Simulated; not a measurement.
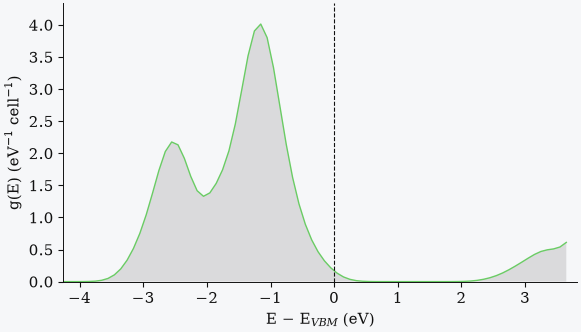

What does this figure show?

Density of states of rocksalt CaSe, space group Fm-3m, 2 atoms in the primitive cell (cubic a = 5.912 Å). Method: r2SCAN, all-electron LAPW, no spin polarisation, no spin-orbit coupling, 8×8×8 k mesh, Fermi-Dirac smearing of 0.05 eV. Energies are counted from the top of the valence band. The DOS curve is built from the levels of the k mesh with Gaussians 0.55 eV wide, which also blur the band edges; ripples of that width can come from the mesh.

There is a gap; over the k points computed it is 2.49 eV (indirect; the smallest direct gap on the k mesh is 3.44 eV). Within the window shown, the tallest peak of the filled states lies 1.2 eV under the valence-band top, at about 4 states per eV and cell.

Spin-orbit coupling is left out, which matters for Se. LDA, GGA and most meta-GGA functionals understate gaps.

Timing: the r2SCAN band structure behind this (2 atoms in its input) needed 12 s of wall time on one thread of Arm Neoverse V1. The host was shared, and the program was a development build.
